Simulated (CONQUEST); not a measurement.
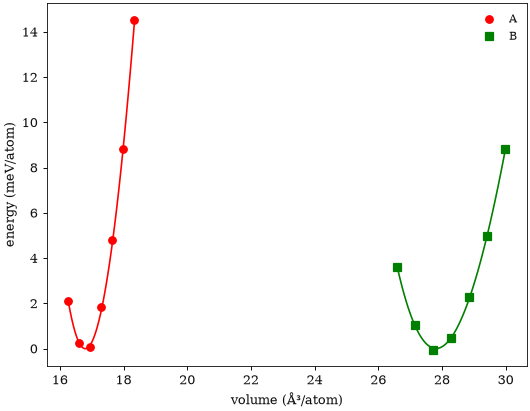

The figure compares two calculations of the energy against volume, each curve from its own zero. The first is for KF, space group Pm-3m (No. 221).

The cell holds 2 atoms.

How it was computed, with CONQUEST 1.3: DFT in numerical atomic orbitals with pseudopotentials, no spin polarisation; energies at scaled volumes of the given cell, shape and fractions fixed, counted from the fit's minimum, third-order Birch-Murnaghan fit. Level: PBE.

```tsv
setting	value
k mesh	8×8×8
occupations	Fermi–Dirac
smearing width	0.05 eV
potentials	PseudoDojo NC PBE
program settings	basis DZP, grid points 36,36,36
```

In the second, F is replaced by Cl on all its sites, which gives KCl in the same structure. The second calculation uses k mesh 7×7×7.

Question: Which of A and B is the second calculation, and what did the change do?

Answer: B. The equilibrium volume rises from 16.80 to 27.81 Å³/atom (+66 %) and the bulk modulus falls from 37.7 to 19.6 GPa (−48 %).

V0 and the bulk modulus come from third-order Birch–Murnaghan fits.

Cost: of two timed runs behind this (PBE equation of state), the shorter took 3.4 min of wall time and the longer 15 min, on one thread of AMD EPYC 9R45 (Zen 5) or Intel Xeon 6975P-C (Granite Rapids). The hosts were shared with other jobs.
